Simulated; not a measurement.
## Run report: SiO$_{2}$, single-point calculation

The run: single-point calculation of SiO$_{2}$ (Fm-3m, 9 atoms in the cell). Method and program: DFT PBE, scalar-relativistic, plane waves, PAW, no spin polarisation.

The structure derives from a Materials Project entry. It belongs to a series of runs on one base structure; here: band edges sought over the zone.

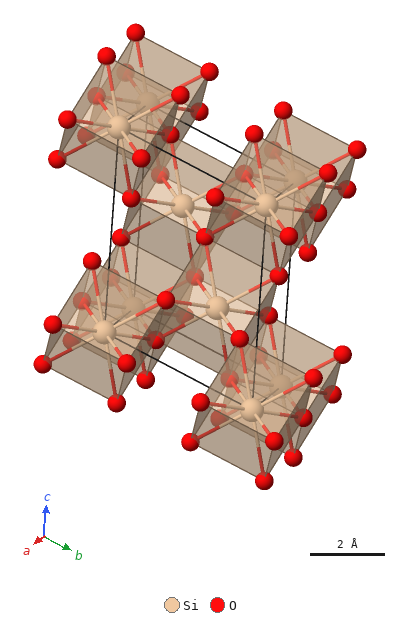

*The input geometry (polyhedral view of the cell of the calculation, seen slightly off an axis; polyhedra are completed across the faces of the cell). An atom can appear more than once, as a periodic image.*

## Key numbers

```tsv
quantity	value
outcome	converged
space group (tolerance 0.01 Å)	Fm-3m (225)
electrons treated	48
free energy	−5310.8041 eV
Fermi energy	12.291 eV
gap on the k-point mesh	1.78 eV
gap on the band path	1.78 eV
pressure	0.09 GPa
largest force (length of the vector)	under 0.001 eV/Å
hardware	2 threads of AMD EPYC (Zen 5), 32 GiB of memory available, shared host
wall time	3.8 s (CPU time 7.3 s)
peak memory	0.51 GiB
```

## The input
```yaml
crystal:
  lattice:
    - [0.0, 2.2901153207, -2.2901153207]
    - [4.5802306414, 0.0, 0.0]
    - [-2.2901153207, -4.5802306414, -2.2901153207]
  atoms:
    - { symbol: Si, position: [1.0, 0.0, 1.0] }
    - { symbol: Si, position: [0.3333333333, 0.3333333333, 0.6666666667] }
    - { symbol: Si, position: [0.6666666667, 0.6666666667, 0.3333333333] }
    - { symbol: O, position: [0.1666666667, 0.4166666667, 0.3333333333] }
    - { symbol: O, position: [0.5, 0.75, 0.0] }
    - { symbol: O, position: [0.8333333333, 0.0833333333, 0.6666666667] }
    - { symbol: O, position: [0.8333333333, 0.5833333333, 0.6666666667] }
    - { symbol: O, position: [0.1666666667, 0.9166666667, 0.3333333333] }
    - { symbol: O, position: [0.5, 0.25, 0.0] }
basis:
  ecutwfc: 420
kpoints:
  mp_grid: { grid: [8, 8, 8] }
  band_path: { path: [VBM, CBM], npoints: 2 }
hamiltonian:
  xc: pbe
scf:
  occupations: { method: gaussian, width: 0.02 }
output:
  forces: true
  stress: true
  eigenvalues: true
checkpoint:
  read: start.run
  write: ck
  compress: false
  write_wavefunctions: false
  write_every: 100000
```

Launch command:
```bash
dft run input.yaml --threads 2 --pin off --max-ram 5120MiB --backend cpu --events-out ev --progress --plain --runs-dir out
```

## Log
```
Engine: dft, x86_64-unknown-linux-gnu
Pseudopotentials: kind: paw
Pseudopotential: Si, paw, valence charge 4, recommended cutoff 420 eV (normal), Si.paw
Pseudopotential: O, paw, valence charge 6, recommended cutoff 420 eV (normal), O.paw
Functional definition: PBE
  parameter kappa = 0.804
  parameter beta = 0.06672455060314922
  exchange = pbe_x(kappa = kappa, mu = beta*pi^2/3)
  correlation = pbe_c(beta = beta)
Crystal: 9 atoms, lattice volume = 72.065 Å³
Basis set: ecut = 420 eV, 1391 PW (Γ), exchange–correlation on 48×64×80 points (8 copies of the dense FFT grid, shifted against one another)
Bands: 33, of which v1, the nominal top of the filled ones, is band 24 counted from 1 (23 counted from 0)
Symmetry: 24 space group operations
Space group: Fm-3m (ITA 225), of the structure as read, at distance tolerance 4.2e-5 Å
k-points: 95 of 512
Non-local potential: Si, projectors of the file, l = 0: 2, l = 1: 2, l = 2: 2
Non-local potential: O, projectors of the file, l = 0: 2, l = 1: 2, l = 2: 1
PAW form: soft (Blöchl's): semilocal exchange-correlation on the pseudo side does not see the compensation charge
PAW one-centre angular grid: Si, 110 points (default); XC on 64 Gauss nodes
PAW one-centre angular grid: O, 110 points (default); XC on 64 Gauss nodes
Initial density: read from a saved state, or passed on in memory by an earlier SCF of this step, an earlier step, the calling program or the single point that the run made first
Initial wavefunctions: pseudopotential atomic-orbital guess
Functional: x = pbe(κ = 0.804, μ = 0.2195149727645171), c = pbe(β = 0.06672455060314922)
iter 1 solved again at ethr=3.38e-8 eV; its pass at ethr=3.10e-3 eV (dr2=1.62e-5 eV) is discarded
SCF iter   1: F=—  HF=-5310.804119 eV  |F-HF|=—  |Δ(HF+E_count)|=         —  Δρ=6.53e-7  dr2=2.13e-10  ethr=3.38e-8  ⟨swp⟩=3.5  Hψ=24010  notcnv=0
eigensolver tolerance schedule: the retry pair's looser diagonalisation over-reported the residual by 76154.79 of it (diagonalisation noise at 4.90 of the residual, at the tolerance the schedule requests for it); recorded, not acted on — ethr = c·dr2/N_el stays at c = 1.0e-1
preconditioner: auto → Resta (q_TF=auto, 2.550 Å⁻¹)  ε∞=4.8  [insulator: Δε(μ)=1.782 eV  Ē_g=15.531 eV  σ=0.020 eV  W_gap=1.00  n_scr=18 (ndim 8)  ℏωp=30.3 eV  f_vac=0.007  D(μ)=0.00/eV (n_scr^D=0)  ε∞_Penn≈4.8]
SCF iter   2: F=-5310.804119 eV  HF=-5310.804119 eV  |F-HF|=3.55e-11  |Δ(HF+E_count)|=   4.83e-9  Δρ=3.44e-7  dr2=5.16e-11  ethr=1.00e-12  ⟨swp⟩=6.1  Hψ=12254  notcnv=0
SCF 1 converged in 2 iterations: F = -5310.804119 eV  dr2 = 5.16e-11
  greatest PAW one-centre occupation: 0.872 electrons in one spin orbital (limit 2), on the O atom at site 8 (counted from 0), in its partial waves of l = 0
NSCF: frozen V_eff on 46 k-points
NSCF: frozen V_eff on 46 k-points
NSCF: frozen V_eff on 46 k-points
NSCF: frozen V_eff on 46 k-points
NSCF: frozen V_eff on 46 k-points
NSCF: frozen V_eff on 13 k-points
NSCF: frozen V_eff on 13 k-points
NSCF: frozen V_eff on 23 k-points
NSCF: frozen V_eff on 17 k-points
NSCF: frozen V_eff on 16 k-points
NSCF: frozen V_eff on 6 k-points
NSCF: frozen V_eff on 3 k-points
SCF converged after 2 iterations
Free energy (F): -5310.804119 eV
Harris-Foulkes:  -5310.804119 eV  (|F-HF|=3.55e-11)
Internal energy: -5310.804119 eV  (E = F + TS)
E sigma→0 (E₀):  -5310.804119 eV
Fermi energy:    12.290770 eV
--- Per-component energies (eV) ---
  E_band       = 141.369633
  E_kinetic    = 1207.493368
  E_local      = -1783.737161  (includes V_loc(G=0)·N_el)
  E_nonlocal   = 349.803421
  E_hartree    = 653.270621
  E_xc         = -614.529058
  E_vxc        = -715.320162  (∫ρ·V_xc dr)
  E_paw        = -2487.389337  (= ΣΔE_a)
  E_vpaw       = -223.425737  (= ΣTr[D̂ρ^β])
  E_aug_tail   = 0.014968  (compensation charges beyond the density's cutoff)
  E_ewald      = -2635.730941
  E_smearing   = -0.000000  (= −TS)
  E_closure    = 0.000000  (closes the sum)
  Σ components = -5310.804119   (vs F -5310.804119, Δ=0.00e0)
--- Forces (eV/Å), atoms counted from 1 ---
  atom   1  Si     0.00000000     0.00000000     0.00000000
  atom   2  Si     0.00000000     0.00000000     0.00000000
  atom   3  Si    -0.00000000     0.00000000     0.00000000
  atom   4  O      0.00001308    -0.00000000     0.00000000
  atom   5  O      0.00001308    -0.00000000     0.00000000
  atom   6  O      0.00001308    -0.00000000     0.00000000
  atom   7  O     -0.00001308     0.00000000     0.00000000
  atom   8  O     -0.00001308     0.00000000    -0.00000000
  atom   9  O     -0.00001308     0.00000000     0.00000000
  max |Σ_I F_I| component: 1.73e-18 eV/Å
--- Stress (GPa, compression-positive) ---
        0.091184      -0.000000      -0.000000
       -0.000000       0.091858      -0.000435
       -0.000000      -0.000435       0.091858
  P = ⅓ Tr σ = 0.0916 GPa (0.916 kbar)
--- Band table (eV; the first three rows and the last of 95) ---
  k-point 0: bands = ["-11.1521", "-7.8181", "-7.8181", "-7.6779", "-7.6779", "-4.6380", "1.2629", "1.2629", "4.1154", "4.1154", "4.5900", "4.5900", "5.8206", "5.8206", "5.8206", "8.3729", "8.3729", "9.0283", "9.0283", "9.2104", "9.2104", "9.2104", "10.9218", "10.9218", "13.1819", "16.1959", "16.1959", "17.3030", "17.3030", "17.3030", "21.0072", "21.0072", "21.5535"]
  k-point 1: bands = ["-11.0878", "-8.4365", "-8.0284", "-7.2573", "-7.2518", "-4.7186", "0.8250", "1.8347", "3.8086", "4.1291", "4.5466", "5.1623", "5.7028", "5.8240", "5.8806", "7.6821", "8.4237", "8.8577", "9.0605", "9.0932", "9.2638", "9.5868", "10.6808", "11.1254", "13.5444", "15.3349", "16.5758", "17.2915", "17.3761", "17.5116", "20.8476", "20.8764", "21.0101"]
  k-point 2: bands = ["-10.8967", "-9.0604", "-8.2883", "-6.8091", "-6.7708", "-4.9515", "0.5248", "2.5214", "3.6249", "3.7922", "5.0884", "5.3537", "5.8259", "5.8617", "6.0625", "7.0720", "7.8204", "8.0875", "8.6416", "9.4105", "9.7636", "10.0450", "10.4150", "11.2776", "14.3218", "14.3880", "16.4624", "17.3354", "17.5980", "18.1055", "19.9614", "20.0736", "20.1174"]
  k-point 94: bands = ["-8.0667", "-8.0667", "-7.9123", "-7.9123", "-7.6174", "-7.6174", "0.8467", "2.4942", "3.0575", "3.0575", "4.6063", "4.6063", "6.3655", "6.3655", "6.4399", "6.4399", "6.6544", "6.6544", "8.4806", "8.4806", "8.9296", "8.9296", "10.7097", "11.1076", "15.9920", "16.8615", "16.8615", "19.5939", "20.8126", "20.8126", "21.2488", "21.2488", "21.5892"]
```
